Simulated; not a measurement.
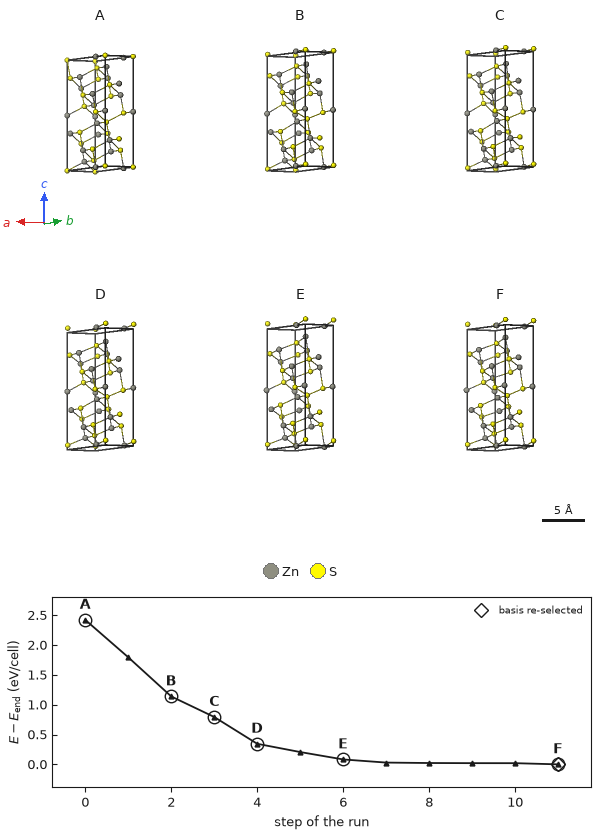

Frames of a relaxation of an interface cell of composition ZnS, marked on the history of the run. Style: ball-and-stick. Shown: the cell of the calculation, from a free direction.

Case: antiphase boundary on (2 1 1), species swapped.

The calculation used DFT PBE, scalar-relativistic, plane waves, PAW.

Input file:
```yaml
crystal:
  lattice:
    - [3.8487553787, 0.0, 0.0]
    - [0.0, 9.4274868225, 0.0]
    - [0.0, 0.0, 13.3324797235]
  atoms:
    - { symbol: Zn, position: [0.5, 0.75, 0.25] }
    - { symbol: S, position: [0.0, 0.0, 0.0] }
    - { symbol: S, position: [1.0, 0.3333333333, 0.3333333333] }
    - { symbol: Zn, position: [0.5, 0.0833333333, 0.0833333333] }
    - { symbol: Zn, position: [0.5, 0.4166666667, 0.4166666667] }
    - { symbol: S, position: [1.0, 0.6666666667, 0.1666666667] }
    - { symbol: Zn, position: [1.0, 0.75, 0.0] }
    - { symbol: Zn, position: [0.0, 0.0833333333, 0.3333333333] }
    - { symbol: S, position: [0.5, 0.0, 0.25] }
    - { symbol: Zn, position: [1.0, 0.4166666667, 0.1666666667] }
    - { symbol: S, position: [0.5, 0.3333333333, 0.0833333333] }
    - { symbol: S, position: [0.5, 0.6666666667, 0.4166666667] }
    - { symbol: S, position: [0.5, 0.75, 0.75] }
    - { symbol: Zn, position: [0.0, 1.0, 0.5] }
    - { symbol: Zn, position: [0.0, 0.3333333333, 0.8333333333] }
    - { symbol: S, position: [0.5, 0.0833333333, 0.5833333333] }
    - { symbol: S, position: [0.5, 0.4166666667, 0.9166666667] }
    - { symbol: Zn, position: [1.0, 0.6666666667, 0.6666666667] }
    - { symbol: S, position: [1.0, 0.75, 0.5] }
    - { symbol: S, position: [0.0, 0.0833333333, 0.8333333333] }
    - { symbol: Zn, position: [0.5, 0.0, 0.75] }
    - { symbol: S, position: [1.0, 0.4166666667, 0.6666666667] }
    - { symbol: Zn, position: [0.5, 0.3333333333, 0.5833333333] }
    - { symbol: Zn, position: [0.5, 0.6666666667, 0.9166666667] }
basis:
  ecutwfc: 420
kpoints:
  mp_grid: { grid: [8, 4, 2] }
hamiltonian:
  xc: pbe
scf:
  occupations: { method: gaussian, width: 0.05 }
output:
  forces: true
  stress: true
  eigenvalues: true
  populations: true
relax:
  adjacent_minimum: "off"
  f_tol: 0.02
  max_steps: 45
  cell: { fix: [a, b, alpha, beta, gamma], stress_tol: 0.1 }
```

Command:
```bash
dft run input.yaml --threads 4 --pin off --max-ram 11264MiB --backend cpu --events-out ev --progress --plain --runs-dir out
```

Describe the path.

The energy falls by 2.421 eV per cell of the calculation in 10 accepted moves (11 points after the start). Largest force component: 0.94 eV/Å at the start, 0.017 eV/Å at the end. The pressure goes from 2.76 to 0.85 GPa. At 1 point the geometry stayed and the basis and grid were re-selected for the new cell (energy shift of 19.6 meV per cell of the calculation at most each time). The largest moves relative to the cell, 0.64 Å, are those of S2 and S17. S17 goes along [0 −1 −3]. Largest moves by element: S 0.64 Å, Zn 0.29 Å. The drawn cell changes as follows: a unchanged at 3.849 Å, b unchanged at 9.427 Å, c 13.332 → 14.492 Å (+8.7 %); the volume changes by +8.7 %. Some distances before and after: S11–S17 2.357 → 3.674 Å, S13–Zn24 2.357 → 2.794 Å, Zn15–S22 2.357 → 2.774 Å, Zn18–S19 2.357 → 2.754 Å. Bonds break: S11–S17 (2.36 → 3.67 Å), S2–S20 (2.36 → 3.67 Å). Among the angles between lasting bonds that change: S19–S12–S19 109.5° → 126.4°, S13–Zn24–S17 109.5° → 94.4°, S9–Zn1–S12 109.5° → 95.7°. From step 0 to 2: S atoms move most (0.26 Å), volume +3.6 %, energy −1.283 eV per cell of the calculation. From step 2 to 3: S atoms move most (0.13 Å), volume +0.8 %, energy −0.344 eV per cell of the calculation. From step 3 to 4: S atoms move most (0.21 Å), volume +1.4 %, energy −0.449 eV per cell of the calculation. From step 4 to 6: S atoms move most (0.24 Å), volume +3.2 %, energy −0.262 eV per cell of the calculation. From step 6 to 11: S atoms move most (0.08 Å), volume −0.5 %, energy −82.2 meV per cell of the calculation.

```csv
step,"E − E(0), meV/atom","largest force component, eV/Å","pressure, GPa","volume, Å³/atom",note
0,0.00,0.9442,2.76,20.157,
1,-26.12,1.1407,1.43,20.531,
2,-53.46,0.6009,0.61,20.886,
3,-67.81,0.5750,0.54,21.050,
4,-86.52,0.4259,0.90,21.338,
5,-92.27,0.3745,1.17,21.678,
6,-97.44,0.3957,0.54,22.017,
7,-99.63,0.0972,0.73,21.950,
8,-99.94,0.0491,0.82,21.929,
9,-100.03,0.0390,0.83,21.902,
10,-100.05,0.0168,0.82,21.910,
11,-100.87,0.0169,0.85,21.910,"same geometry, new basis"
```

Timing: the PBE cell relaxation behind this (24 atoms in its input) took 24 min (wall time) on 4 threads of Intel Xeon at 2.5 GHz (Skylake/Cascade Lake), with a peak memory of 2.7 GiB. The host was shared with other jobs. The program was a development build.
